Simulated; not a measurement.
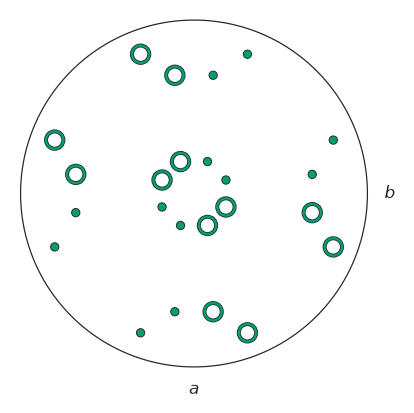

Stereographic projection: filled dots lie in the upper hemisphere, open rings in the lower. The c axis points at the viewer. The poles are all faces of one general form. Computed from the symmetry operations of a computed or model structure of composition Zn3CdSe4.

Identify the point group and its elements.

Answer. -43m (Td), order 24, cubic system: three −4 axes, four threefold axes, six mirror planes.

Which physical properties does it allow?

Answer. It is not centrosymmetric; not polar, but piezoelectricity is allowed; it is not chiral.

The PBE single point behind this (16 atoms in its input) took 10 s of wall time on 4 threads (processor not recorded). The program was a development build.
